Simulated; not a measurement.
Structure data:

```xyz
6
Lattice="3.9833 0.0000 0.0000 -1.9916 3.4496 0.0000 0.0000 0.0000 24.3177" Properties=species:S:1:pos:R:3 pbc="T T T"
Se    0.0000    0.0000    8.6952
Zn    0.0000    2.2997    9.5083
Se    0.0000    2.2997   11.9476
Zn    1.9916    1.1499   12.5902
Se    1.9916    1.1499   15.2958
Zn    0.0000    0.0000   15.6225
```

**What would you see if this were drawn?**

This is ZnSe. The cell has 6 atoms, namely 3 Zn, 3 Se. Zn takes three kinds of site: 1b with four Se in a tetrahedral arrangement at 2.44 Å; 1c with four Se in a distorted tetrahedral arrangement at 2.39 to 2.71 Å; 1a with three Se in a trigonal planar arrangement at 2.32 Å. Se takes three kinds of site: 1a with three Zn in a trigonal pyramidal arrangement at 2.44 Å; 1b with four Zn in a tetrahedral arrangement at 2.39 to 2.44 Å; 1c with four Zn in a distorted tetrahedral arrangement at 2.32 to 2.71 Å. The bonds build ZnSe layers parallel to (001).

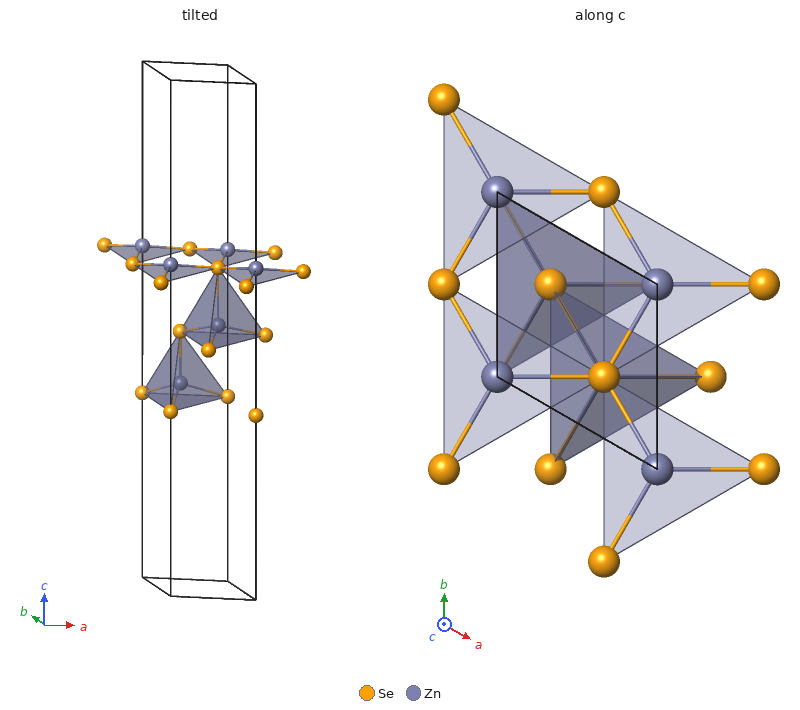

Crystal structure, polyhedral style, seen slightly off an axis and along the c axis. Thin lines show the simulation cell, with boundary atoms drawn in all their periodic places. Some neighbours outside the box are added.

Origin of the cell: a structure as deposited in the Crystallography Open Database, from which, or from its relaxed cell, a slab was cut. The atoms were relaxed in a fixed cell with the program, DFT PBEsol, scalar-relativistic, plane waves, PAW, but for three held in place.

Some atoms were held in place while the others relaxed, and force components of up to 1.0 eV/Å remain on the held ones.

Timing: a run of the PBEsol relaxation behind this (6 atoms in its input) needed 83 s of wall time on 2 threads of Arm Neoverse V1, with a peak memory of 0.63 GiB. Command: `dft run input.yaml --threads 2 --pin off --max-ram 5120MiB --backend cpu --events-out ev --progress --plain --runs-dir out`. The host was shared with other jobs. The program was a development build.
